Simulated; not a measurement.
System: Si₂W, space group I4/mmm (No. 139).

Starting cell:
```yaml
crystal:
  lattice:
    - [-1.60690, 1.60690, 3.91495]
    - [1.60690, -1.60690, 3.91495]
    - [1.60690, 1.60690, -3.91495]
  atoms:
    - { symbol: W, position: [0.00000, 0.00000, 0.00000] }
    - { symbol: Si, position: [0.66530, 0.66530, 0.00000] }
    - { symbol: Si, position: [0.33470, 0.33470, 0.00000] }
```

How it was computed, with an electronic-structure code: plane-wave DFT, no spin polarisation; energies at scaled volumes of the given cell, shape and fractions fixed, counted from the fit's minimum, third-order Birch-Murnaghan fit. Level: LDA.

- k mesh: 12×12×12
- occupations: Fermi–Dirac
- smearing width: 0.05 eV
- potentials: JTH PAW LDA
- wave cutoff: 1290 eV
- density cutoff: 6450 eV

Describe the result: the energy and pressure against volume. The volume takes the values 12.67, 12.94, 13.21, 13.48, 13.75, 14.02, 14.29 Å³/atom.

A third-order Birch–Murnaghan fit gives V0 = 13.15 Å³/atom, B0 = 242 GPa and B′ = 4.4. The energy is 14.13 meV/atom at volume 12.67 Å³/atom and 63.99 meV/atom at 14.29 Å³/atom; the lowest computed point is at volume 13.21 Å³/atom (0.20 meV/atom), in a single well. The pressure falls from 9.76 GPa at volume 12.67 Å³/atom to −16.72 GPa at 14.29 Å³/atom, and changes sign near 13.15 Å³/atom.

```
volume (Å³/atom)  energy (meV/atom)  pressure (GPa)
           12.67              14.13            9.76
           12.94               2.61            4.04
           13.21               0.20           -1.08
           13.48               5.94           -5.66
           13.75              18.99           -9.77
           14.02              38.57          -13.44
           14.29              63.99          -16.72
```

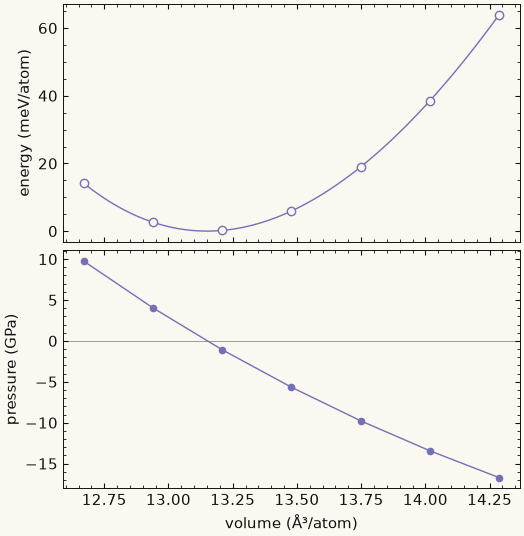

Caveats: the atomic fractions, and in a volume scan the shape, are frozen while scaling, which makes layered, chain and framework solids too stiff.

Cost: the LDA equation of state behind this (3 atoms in its input) took 83 s (wall time) on 2 threads of Arm Neoverse V2. The host was shared, so the time is rough. The program was a development build.
